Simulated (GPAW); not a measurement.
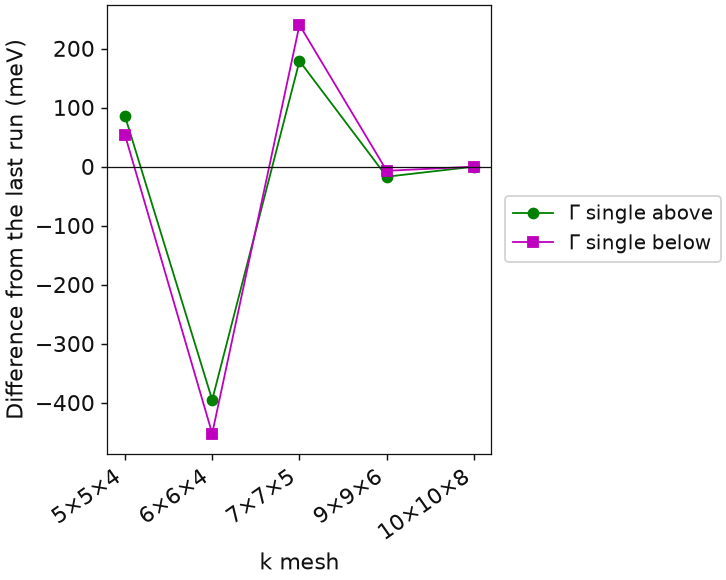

Levels of LiPdH, space group P4/mmm (No. 123), 3 atoms in the cell (a = 2.779 Å, c = 3.904 Å (tetragonal axes)), a metal, as the k mesh is raised at fixed smearing. Each is counted from the Fermi level of its run and named by k point, degeneracy (spin aside) and its side in the last run. Method: r2SCAN, GPAW PAW data sets (gpaw-data 1.2.1), no spin polarisation, no spin-orbit coupling, 800 eV cutoff, Fermi-Dirac smearing of 0.05 eV (GPAW 26.7.0).

Question: How do these levels converge with the mesh?

Answer: They move together: their mean lies up to 423 meV from that of the last run, and each level follows the mean within 30 meV. So it is mostly the Fermi level that moves: it is fixed by counting states on the mesh. The last step, from 9×9×6 to 10×10×8, still moves them by up to 17 meV.

| k mesh | Γ single above (eV) | Γ single below (eV) |
| --- | --- | --- |
| 5×5×4 | 1.603 | −1.741 |
| 6×6×4 | 1.122 | −2.247 |
| 7×7×5 | 1.696 | −1.555 |
| 9×9×6 | 1.500 | −1.802 |
| 10×10×8 | 1.517 | −1.795 |

The PAW data sets were made with another functional. The cell comes from a database of computed structures, and whether it is the stable form of this composition wasn't checked.

Cost: 5 timed runs behind this needed 30 s to 2.6 min of wall time each (median 51 s), on one thread of Arm Neoverse V1. The hosts were shared with other jobs, which can slow a run.
